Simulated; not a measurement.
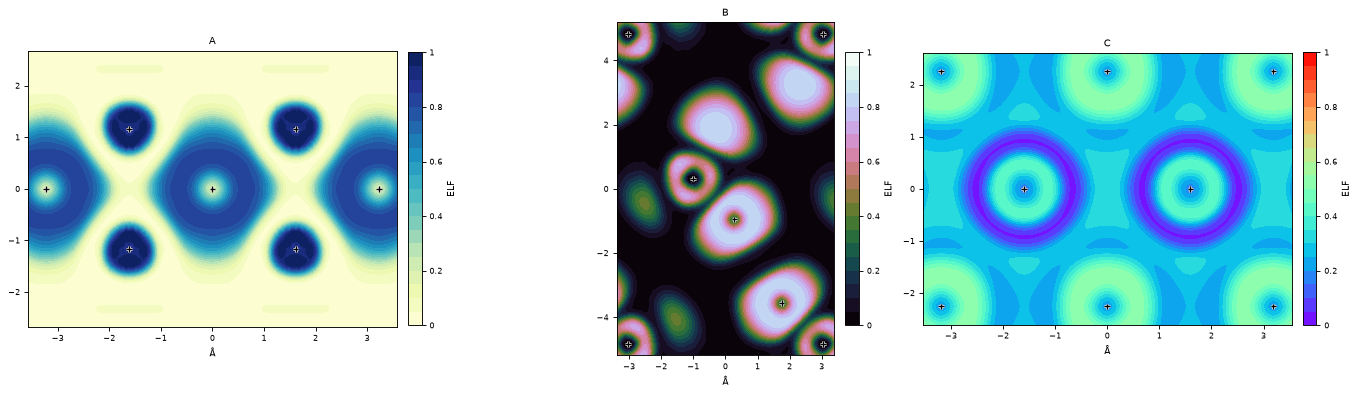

The ELF of 3 systems, each on a plane through atoms (crosses mark nuclei in the plane).

The calculation used Kohn-Sham DFT of a periodic cell, PBE, built-in PAW.

System 1: MgPd, the (011) plane of the conventional cell. Space group Pm-3m.

```cif
data_structure
_symmetry_space_group_name_H-M 'P 1'
_symmetry_Int_Tables_number 1
_cell_length_a 3.1896
_cell_length_b 3.1896
_cell_length_c 3.1896
_cell_angle_alpha 90.000
_cell_angle_beta 90.000
_cell_angle_gamma 90.000
_cell_volume 32.45
loop_
_atom_site_label
_atom_site_type_symbol
_atom_site_fract_x
_atom_site_fract_y
_atom_site_fract_z
_atom_site_occupancy
Pd1 Pd 0.50000 0.50000 0.50000 1
Mg1 Mg 0.00000 0.00000 0.00000 1
```

System 2: TiO$_{2}$, the (110) plane of the conventional cell. Space group P3₁21; a cell that goes back to a database of computed crystals (as listed there, or changed since), not necessarily the ambient phase.

```
CELL_PARAMETERS angstrom
5.58222 0.00000 0.00000
-2.79111 4.83435 0.00000
0.00000 0.00000 6.08247
ATOMIC_POSITIONS crystal
Ti 0.46694 0.00000 0.33333
Ti 0.00000 0.46694 0.66667
Ti 0.53306 0.53306 0.00000
O 0.58107 0.85143 0.12066
O 0.72963 0.14857 0.54600
O 0.27037 0.41893 0.78733
O 0.85143 0.58107 0.87934
O 0.14857 0.72963 0.45400
O 0.41893 0.27037 0.21267
```

System 3: Li$_{2}$O, the (010) plane of the conventional cell. Space group Immm; a cell that goes back to a database of computed crystals (as listed there, or changed since), not necessarily the ambient phase.

Q: Match each panel to its system.

A: Panel A is system 3, Li$_{2}$O: the plane holds O and Li. Li–O (1.99 Å): the ELF peaks at about 0.85 in the valence shell of O, 0.6 Å from its nucleus, and falls to about 0.05 next to Li; a closed-shell, largely ionic contact. Panel B is system 2, TiO$_{2}$: the plane holds Ti and O. Ti–O (1.82 Å): the ELF peaks at about 0.80 in the valence shell of O, 0.6 Å from its nucleus, and is about 0.25 at the midpoint (no shared electron pair shows on this line). Panel C is system 1, MgPd: the plane holds Pd and Mg. Mg–Pd (2.76 Å): the ELF is about 0.30 at the midpoint: no shared electron pair shows on this line.

Wall time of the runs: PBE cell relaxation (2 atoms), 2.5 s on 2 threads; PBE band structure (2 runs, 3 to 9 atoms), 1.4 to 15 s each on 2 to 4 threads. They ran on Arm Neoverse V2. Launch command of the longest: `dft run input.yaml --threads 4 --pin off --max-ram 11264MiB --backend cpu --events-out ev --progress --plain --runs-dir out`. The times give a sense of scale, and aren't a controlled comparison. The hosts were shared, and the program was a development build.
